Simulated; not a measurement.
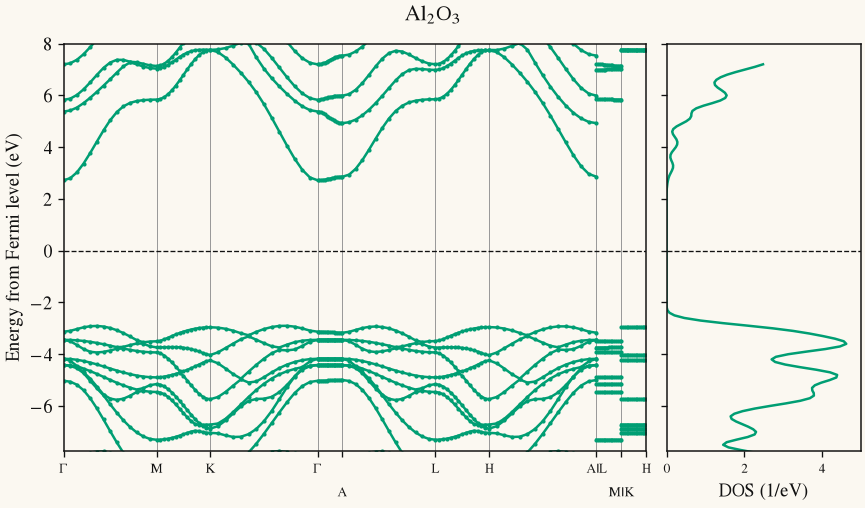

Band structure and density of states. Energies are counted from the Fermi level. The DOS curve is built from the levels of the k mesh with Gaussians 0.55 eV wide, which also blur the band edges; ripples of that width can come from the mesh.

Calculation on Al₂O₃, space group P-6m2 (No. 187), 5 atoms in the cell; a = 2.884 Å, c = 9.337 Å (hexagonal axes).

Computed with an electronic-structure code: r2SCAN, built-in PAW, no spin polarisation, no spin-orbit coupling, 11×11×3 k mesh, 500 eV cutoff.

### Metal, semiconductor or insulator, and what is the gap?

The material is gapped. The gap along this path is 5.62 eV and indirect, from the valence-band top between K and Γ to the conduction-band bottom at Γ; the smallest direct gap is 5.85 eV, at Γ. At H the top valence band lies only 0.05 eV lower.

### How much do the top valence band and the lowest conduction band disperse along the path?

The top valence band spans 0.6 eV and the lowest conduction band 5.0 eV.

The PAW data sets were made with another functional. LDA, GGA and most meta-GGA functionals understate gaps. The cell is at −5 GPa in this functional. The usual form of Al2O3 is corundum.

Time and hardware: the r2SCAN band structure behind this (5 atoms in its input) took 13 s (wall time) on 2 threads of Arm Neoverse V2, with a peak memory of 0.52 GiB. Launch command: `dft run input.yaml --threads 2 --pin off --max-ram 5632MiB --backend cpu --events-out ev --progress --plain --runs-dir out`. The host was shared with other jobs. The program was a development build.
